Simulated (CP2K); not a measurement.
**Energy of BaC$_{2}$ along an even scaling of the cell**

System: BaC$_{2}$ (I4/mmm, 3 atoms in the cell).
Method: Kohn-Sham DFT of a periodic cell, PBEsol, GTH-PBE with UZH-TZVP basis, no spin polarisation (CP2K 2026.2).

The 6 runs differ only in the geometry, by an even scaling of the cell at fixed fractional positions. The structure derives from a Materials Project entry.

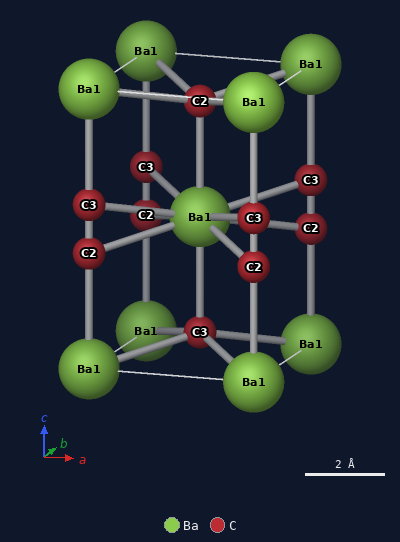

Figure 1. The structure of run 4 (ball-and-stick view of the cell 2 times as large as that of the calculation, set on its symmetry axes, seen slightly off an axis; atoms are numbered from 1 in the order of the input).

**Input of run 4**
```
&GLOBAL
  PROJECT bac2_eos
  RUN_TYPE ENERGY_FORCE
  PRINT_LEVEL LOW
&END GLOBAL
&FORCE_EVAL
  METHOD QS
  STRESS_TENSOR ANALYTICAL
  &DFT
    BASIS_SET_FILE_NAME BASIS_MOLOPT_UZH
    POTENTIAL_FILE_NAME POTENTIAL_UZH
    WFN_RESTART_FILE_NAME previous-RESTART.kp
    &MGRID
      CUTOFF 450
      REL_CUTOFF 60
      NGRIDS 4
    &END MGRID
    &QS
      METHOD GPW
      EPS_DEFAULT 1.0E-10
    &END QS
    &KPOINTS
      SCHEME MONKHORST-PACK 9 9 9
      GAMMA_CENTERED T
      SYMMETRY T
      SYMMETRY_BACKEND SPGLIB
    &END KPOINTS
    &SCF
      SCF_GUESS RESTART
      EPS_SCF 1.0E-6
      MAX_SCF 100
      ADDED_MOS 12
      CHOLESKY OFF
      EPS_EIGVAL 1.0E-7
      &DIAGONALIZATION ON
        ALGORITHM STANDARD
      &END DIAGONALIZATION
      &MIXING ON
        METHOD BROYDEN_MIXING
        ALPHA 0.4
        BETA 1.5
        NBUFFER 8
      &END MIXING
      &SMEAR ON
        METHOD FERMI_DIRAC
        ELECTRONIC_TEMPERATURE [K] 580.226
      &END SMEAR
    &END SCF
    &XC
      &XC_FUNCTIONAL
        &GGA_X_PBE_SOL
        &END GGA_X_PBE_SOL
        &GGA_C_PBE_SOL
        &END GGA_C_PBE_SOL
      &END XC_FUNCTIONAL
    &END XC
    &PRINT
      &KPOINTS ON
      &END KPOINTS
      &MULLIKEN ON
      &END MULLIKEN
      &MO ON
        ENERGIES T
        OCCUPATION_NUMBERS T
        &EACH
          QS_SCF 0
        &END EACH
        ADD_LAST NUMERIC
      &END MO
    &END PRINT
  &END DFT
  &SUBSYS
    &CELL
      A 4.8192475077 0.0000000000 0.0000000000
      B 0.7355967308 4.7627769201 0.0000000000
      C -2.7774221193 -2.3813884600 3.1368872971
      PERIODIC XYZ
    &END CELL
    &COORD
      SCALED
      Ba  0.0000000000 0.0000000000 0.0000000000
      C   0.4129920000 0.4129920000 0.0000000000
      C   0.5870080000 0.5870080000 0.0000000000
    &END COORD
    &KIND Ba
      BASIS_SET TZVP-MOLOPT-PBE-GTH-q10
      POTENTIAL GTH-PBE-q10
    &END KIND
    &KIND C
      BASIS_SET TZVP-MOLOPT-PBE-GTH-q4
      POTENTIAL GTH-PBE-q4
    &END KIND
    &PRINT
      &ATOMIC_COORDINATES ON
      &END ATOMIC_COORDINATES
      &CELL ON
      &END CELL
    &END PRINT
  &END SUBSYS
  &PRINT
    &FORCES ON
    &END FORCES
    &STRESS_TENSOR ON
    &END STRESS_TENSOR
  &END PRINT
&END FORCE_EVAL
```

Command:
```bash
OMP_NUM_THREADS=1 cp2k.psmp -i bac2_eos.inp -o bac2_eos.out
```

Run 2 differs from it as follows:
```diff
-      A 4.8192475077 0.0000000000 0.0000000000
-      B 0.7355967308 4.7627769201 0.0000000000
-      C -2.7774221193 -2.3813884600 3.1368872971
+      A 4.7228365821 0.0000000000 0.0000000000
+      B 0.7208808313 4.6674957106 0.0000000000
+      C -2.7218587067 -2.3337478553 3.0741326435
```

**Results, with one run withheld**

| run | volume per atom (Å³) | free energy per atom, from the lowest run given (meV) | pressure (GPa) | gap on the mesh (eV) |
| --- | --- | --- | --- | --- |
| 1 | 22.118 | 8.42 | 3.01 | 1.36 |
| 2 | 22.589 | ? | ? | ? |
| 3 | 23.059 | 0.00 | −0.04 | 1.47 |
| 4 | 24.000 | 7.79 | −2.53 | 1.56 |
| 5 | 24.471 | 16.79 | −3.59 | 1.60 |
| 6 | 24.942 | 28.77 | −4.55 | 1.64 |

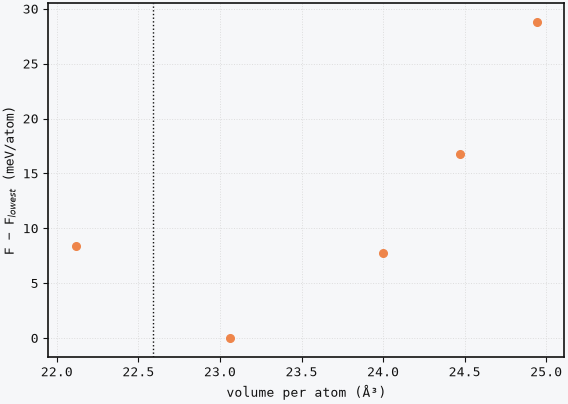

Figure 2. Free energy per atom of the runs given; the dotted line marks run 2.

Fit the runs given and predict run 2.

A cubic polynomial in V^(−2/3) (the Birch–Murnaghan form), fitted to the 5 runs given, misses them by under 0.01 meV per atom. With x = V^(−2/3) − 0.12126 Å⁻², it reads F = 3.5473 − 3186.2 x + 7.1469e+05 x² + 2.7659e+05 x³ (meV per atom). At run 2 it gives 1.96 meV per atom, and the run itself gives 1.97. The slope of the fit gives a pressure −dF/dV of 1.41 GPa there, and the run prints 1.41 GPa. The fit has its minimum at 23.045 Å³ per atom, where V d²F/dV² gives 67.5 GPa. Cell shape and fractional positions are held, so this is the stiffness under even scaling; the relaxed bulk modulus wasn't computed. The gap on the mesh goes, without turning, from 1.36 eV in run 1 to 1.64 eV in run 6; run 2 has 1.41 eV. These are gaps of this functional on this mesh, which can miss the band edges; they aren't the measured gap.

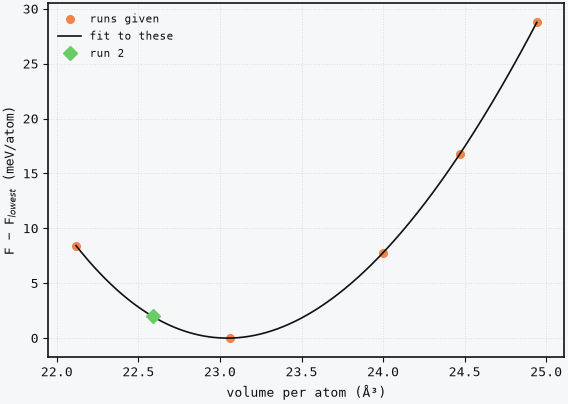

Figure 3. The fit and the withheld run.

**Some lines of the output (run 2)**
```
[...]
 CELL| Volume [angstrom^3]:                                            67.765625
 CELL_REF| Volume [angstrom^3]:                                        67.765625
                        Smear method:                                FERMI_DIRAC
  Step     Update method      Time    Convergence         Total energy    Change
  Fermi energy:                                                 0.16197280531049
  Total energy:                                               -36.72506007774535
  Total energy (extrapolated to T->0):                        -36.72506007667160
 MO| E(Fermi):            0.161973 a.u.          4.407504 eV
```

Timing: 6 timed runs behind this (PBEsol single point; inputs of 3 atoms) took 82 to 96 s of wall time each (median 87 s), on one thread of Arm Neoverse V2. The hosts were shared with other jobs, which can slow a run.
